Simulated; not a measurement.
A structure file:

```yaml
crystal:
  lattice:
    - [5.77028, 0.00000, 0.00000]
    - [0.00000, 5.77028, 0.00000]
    - [0.00000, 0.00000, 10.35915]
  atoms:
    - { symbol: Ti, position: [0.00000, 0.00000, 0.00000] }
    - { symbol: S, position: [0.22476, 0.22476, 0.12461] }
    - { symbol: S, position: [0.72476, 0.27524, 0.37539] }
    - { symbol: S, position: [0.77524, 0.77524, 0.12461] }
    - { symbol: S, position: [0.27524, 0.72476, 0.37539] }
    - { symbol: Ti, position: [0.50000, 0.50000, 0.50000] }
    - { symbol: S, position: [0.72476, 0.72476, 0.62461] }
    - { symbol: S, position: [0.22476, 0.77524, 0.87539] }
    - { symbol: S, position: [0.27524, 0.27524, 0.62461] }
    - { symbol: S, position: [0.77524, 0.22476, 0.87539] }
```

Q: Characterise the structure given above.

A: The structure is one of TiS4. Space group: I-42m (No. 121). Lattice: body-centred tetragonal. Atoms per cell: 10 (2 Ti, 8 S). The polyhedra are TiS4 tetrahedra; they share no atoms with one another. The Ti atoms are each bonded to four S in a tetrahedral arrangement at 2.24 Å. S is coordinated by one Ti at 2.24 Å. The bonds build separate TiS4 groups.

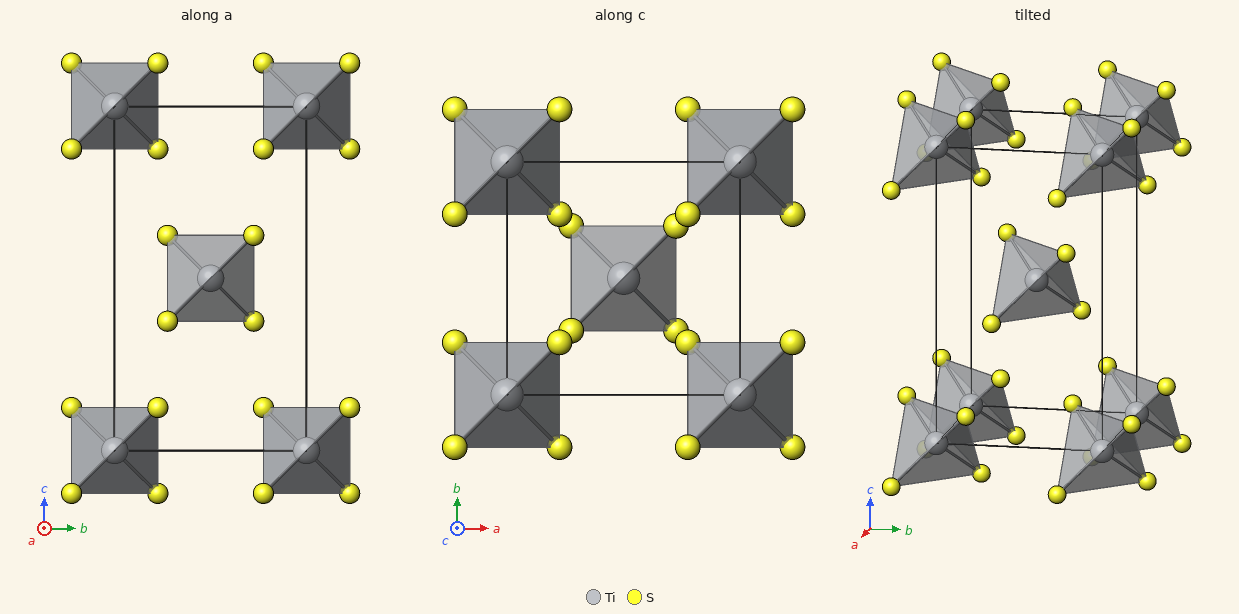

Structure drawing (polyhedral), viewed along the a axis, along the c axis and slightly off an axis. One conventional unit cell is framed, with atoms on its boundary repeated. A few atoms beyond the faces are included. Colours: titanium light grey, sulfur yellow.

The cell started as a structure based on an entry of the Materials Project. Earlier steps of the study may have refined or changed the cell and positions. An electronic-structure calculation with the program was run on it.

Run time: the PBE+D3(BJ) single point behind this (5 atoms in its input) took 10 s of wall time on 2 threads of Arm Neoverse V2, with a peak memory of 0.45 GiB. The command was `dft run input.yaml --threads 2 --pin off --max-ram 5120MiB --backend cpu --events-out ev --progress --plain --runs-dir out`. The host was shared, so the time is rough. The program was a development build.
